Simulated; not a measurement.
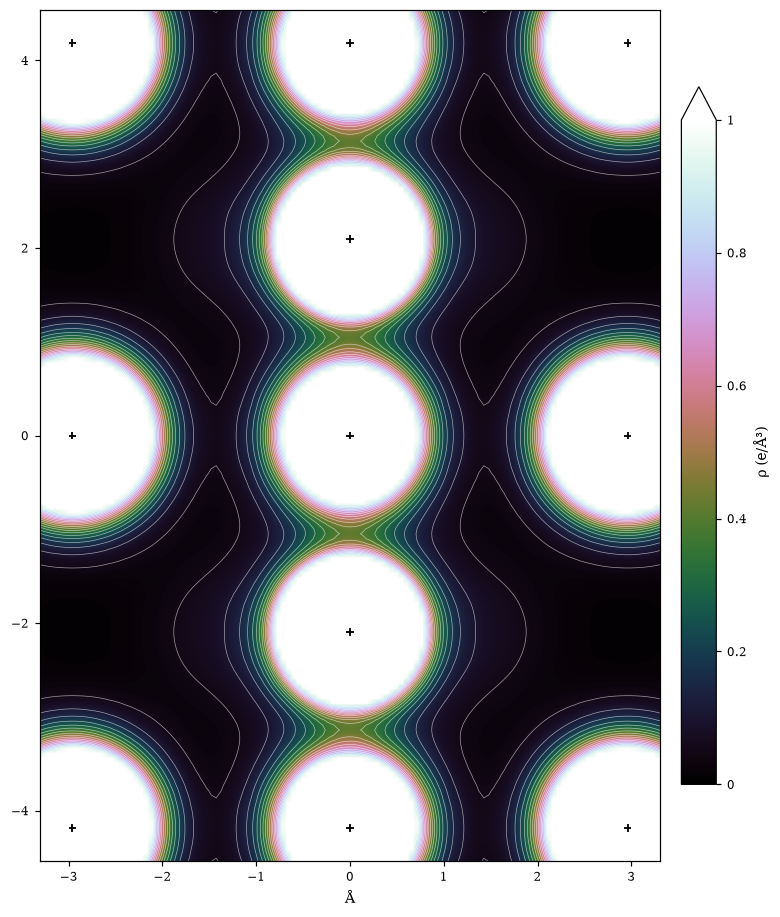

The valence electron density on a plane through atoms (crosses mark nuclei in the plane).

Method: DFT, PBE+U, PAW, plane waves, scalar-relativistic.

Candidates:
A. TiO₂, a = 5.47 Å, b = 5.47 Å, c = 10.94 Å, α = 139.47°, β = 139.47°, γ = 58.66°. Space group I4₁/amd; computed pressure about 7 GPa in this cell; Hubbard U of 3.8 eV on Ti d only; the program warned that a starting moment wasn't kept; spin-polarised, but the moments vanished.
B. KMnF₃, a = 5.92 Å, b = 5.92 Å, c = 4.19 Å, α = 90.00°, β = 90.00°, γ = 90.00°. Space group Pm-3m; computed pressure about 4 GPa in this cell; Hubbard U of 3.2 eV on Mn d only; spin-polarised.
C. MnS₂, a = 6.11 Å, b = 6.11 Å, c = 6.11 Å, α = 90.00°, β = 90.00°, γ = 90.00°. Space group Pa-3; not relaxed (largest force 1.0 eV/Å); computed pressure about −15 GPa in this cell; computed without spin polarisation; Hubbard U of 2.7 eV on Mn d only.

**Which system is this?**

Candidate B: KMnF₃ on the (010) plane of the cell of the magnetic structure, which holds F, K and Mn. Mn–F (2.09 Å): the density is about 0.41 e/Å³ at the midpoint. K–F (2.96 Å): the density is about 0.06 e/Å³ at the midpoint.

Cost: 3 timed runs behind this (inputs of 10 to 12 atoms) needed 3.5 to 27 s of wall time each, on 4 threads of various Arm Neoverse and Intel Xeon processors. Launch command: `dft run input.yaml --threads 4 --pin off --max-ram 9216MiB --backend cpu --events-out ev --progress --plain --runs-dir out`. The hosts were shared with other jobs. The program was a development build.
